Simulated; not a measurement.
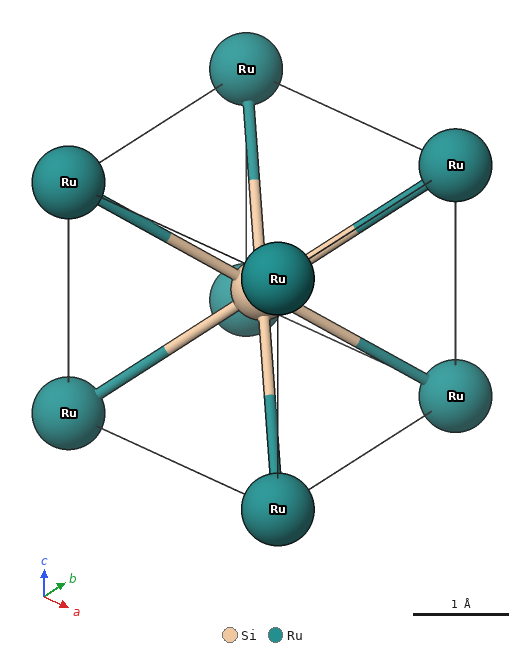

This is a symmetric starting cell of SiRu. A ball-and-stick model of the cell of the calculation, seen from a free direction.

The calculation used DFT PBEsol, scalar-relativistic, plane waves, PAW. Settings: plane-wave cutoff 420 eV; k-point mesh 14 × 14 × 14; occupations gaussian; smearing width 0.1 eV; no spin polarisation.

The variant: All lengths are scaled by −2.8 % (volume −8.1 %), the atoms keeping their fractional coordinates. No relaxation follows. The starting cell wasn't computed here and needn't be at equilibrium, so the pressure needn't be due to the change alone.

Q: What is the effect?

A: The pressure is 25.6 GPa (not all of it need come from the change, since the unchanged cell can be under pressure at this level too). All forces vanish by symmetry. Some distances before and after: Ru–Si 2.525 → 2.456 Å. The space group stays Pm-3m (No. 221).

The changed structure in the same view:

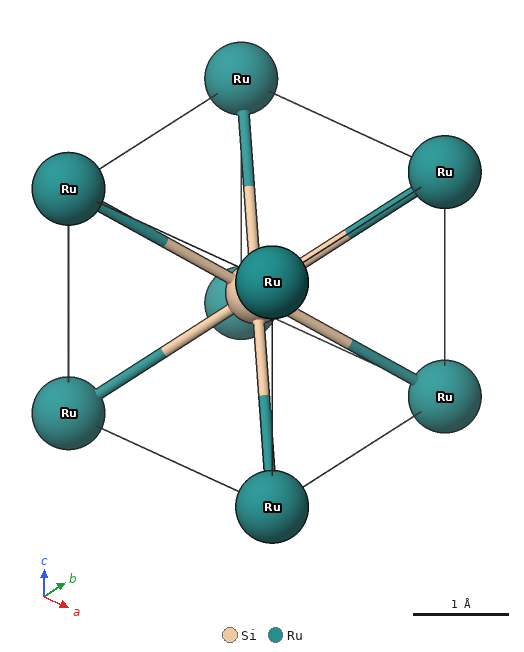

The PBEsol single point behind this (2 atoms in its input) took 6.5 s on one thread (processor not recorded). Launch command: `dft run input.yaml --threads 1 --pin off --max-ram 1331MiB --backend cpu --events-out ev --progress --plain --runs-dir out`. The program was a development build.
